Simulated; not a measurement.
System: AlGa₃N₄, space group Pm (No. 6).

Input of the run:
```
crystal:
  lattice:
    - [5.097483847, 0.0, 0.0001287664]
    - [0.0, 3.1359407985, 0.0]
    - [-0.0035455337, 0.0, 5.4274776796]
  atoms:
    - { symbol: Al, position: [0.0006118723, 0.5, 0.6673714143] }
    - { symbol: Ga, position: [0.4990236128, 0.5, 0.3348525174] }
    - { symbol: Ga, position: [0.4989968847, 0.0, 0.831604238] }
    - { symbol: Ga, position: [0.9996697826, 0.0, 0.1661969677] }
    - { symbol: "N", position: [0.1198316507, 0.5, 0.3397769326] }
    - { symbol: "N", position: [0.1179218688, 0.0, 0.8267016757] }
    - { symbol: "N", position: [0.6205701432, 0.0, 0.1662389122] }
    - { symbol: "N", position: [0.6309741949, 0.5, 0.6672583421] }
basis:
  ecutwfc: 420
kpoints:
  mp_grid: { grid: [6, 8, 6] }
hamiltonian:
  xc: lda
scf:
  occupations: { method: fixed }
output:
  eigenvalues: true
phonons:
  method: dfpt
  dielectric: true
  rigid_motions: translations
  eigenvectors: true
```

Run as:
```bash
dft run input.yaml --threads 4 --pin off --max-ram 12288MiB --backend cpu --events-out ev --progress --plain --runs-dir out
```

Computed with an electronic-structure code: optical phonons of an insulator on the approach to the zone centre along x, y and z with the field of polar modes, imaginary frequencies are negative; plane waves with PAW datasets. Level: LDA, no spin polarisation.

```csv
setting,value
wave cutoff,420 eV
k mesh,6×8×6
occupations,fixed
pressure,0 GPa
```

What does the calculation give for the polar optical modes, transverse and longitudinal, for each direction of approach to the zone centre?

Along x the polar lines lie at 403.1, 570.1, 571.4, 571.9, 587.1, 629.3, 655.1, 664.1, 695.8, 702.3, 787.6 cm⁻¹; along y the polar lines lie at 402.3, 412.2, 562.8, 571.4, 591.1, 634.3, 635.5, 656.8, 698.3, 714.7, 788.8 cm⁻¹; along z the polar lines lie at 405.2, 413.1, 562.9, 570.1, 571.9, 583.0, 614.5, 656.0, 664.1, 694.3, 712.0, 792.7 cm⁻¹ (lines above 2 % of the strongest).

| at | frequency (cm⁻¹) | dipole strength ((D/Å)²/amu) |
| --- | --- | --- |
| x | 140.4 | 0 |
| x | 154.0 | 0.002 |
| x | 160.2 | 0.002 |
| x | 197.6 | 0.004 |
| x | 246.5 | 0.129 |
| x | 263.6 | 0.046 |
| x | 316.7 | 0 |
| x | 403.1 | 1.45 |
| x | 416.8 | 0.422 |
| x | 570.1 | 15.4 |
| x | 571.4 | 23.1 |
| x | 571.9 | 25.9 |
| x | 587.1 | 10.9 |
| x | 609.0 | 0.937 |
| x | 629.3 | 16.8 |
| x | 655.1 | 2.19 |
| x | 664.1 | 12.9 |
| x | 695.8 | 3.77 |
| x | 702.3 | 1.74 |
| x | 711.0 | 1.11 |
| x | 787.6 | 56.1 |
| y | 140.4 | 0 |
| y | 154.0 | 0.002 |
| y | 160.2 | 0.001 |
| y | 197.5 | 0.013 |
| y | 247.1 | 0.036 |
| y | 263.1 | 0.141 |
| y | 316.7 | 0.001 |
| y | 402.3 | 1.76 |
| y | 412.2 | 2.39 |
| y | 562.8 | 46.6 |
| y | 570.8 | 0.001 |
| y | 571.4 | 23.4 |
| y | 591.1 | 18.4 |
| y | 607.6 | 0.124 |
| y | 634.3 | 18.8 |
| y | 635.5 | 2.71 |
| y | 656.8 | 1.62 |
| y | 698.3 | 1.45 |
| y | 707.4 | 0.723 |
| y | 714.7 | 2.31 |
| y | 788.8 | 52.5 |
| z | 140.4 | 0 |
| z | 154.0 | 0.001 |
| z | 160.2 | 0.002 |
| z | 197.5 | 0.012 |
| z | 246.5 | 0.129 |
| z | 263.2 | 0.126 |
| z | 316.7 | 0.001 |
| z | 405.2 | 1.13 |
| z | 413.1 | 1.78 |
| z | 562.9 | 46.2 |
| z | 570.1 | 15.4 |
| z | 571.9 | 25.9 |
| z | 583.0 | 4.36 |
| z | 609.0 | 0.937 |
| z | 614.5 | 5.54 |
| z | 656.0 | 1.37 |
| z | 664.1 | 12.9 |
| z | 694.3 | 1.65 |
(the first 60 of 63 rows)

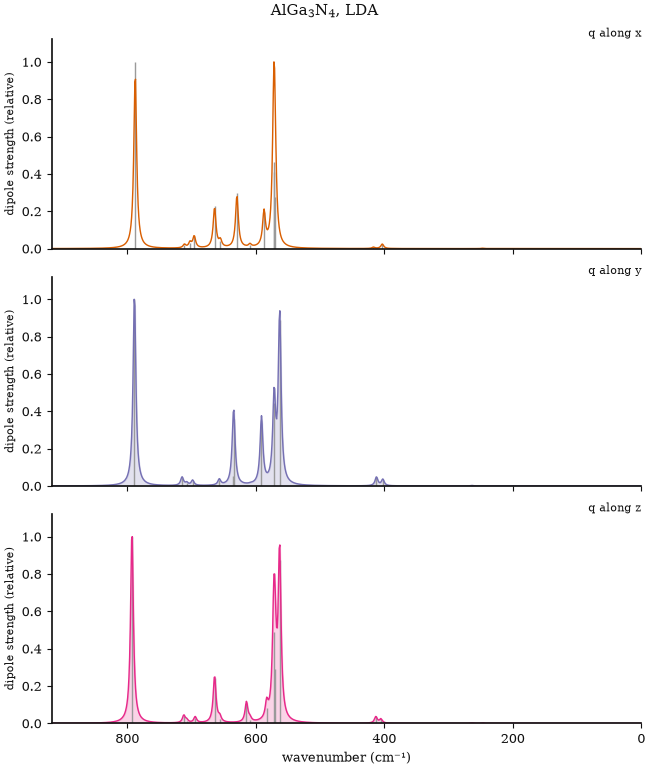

Lines are broadened by Lorentzians of 5.2 cm⁻¹ full width; each panel is scaled to its strongest line.

Note: response not fully shown to be converged on the k mesh.

Cost: the LDA phonon run behind this took 6.4 min of wall time on 4 threads of virtual AMD Turin (Zen 5), with a peak memory of 2.4 GiB. The host was shared with other jobs. The program was a development build.
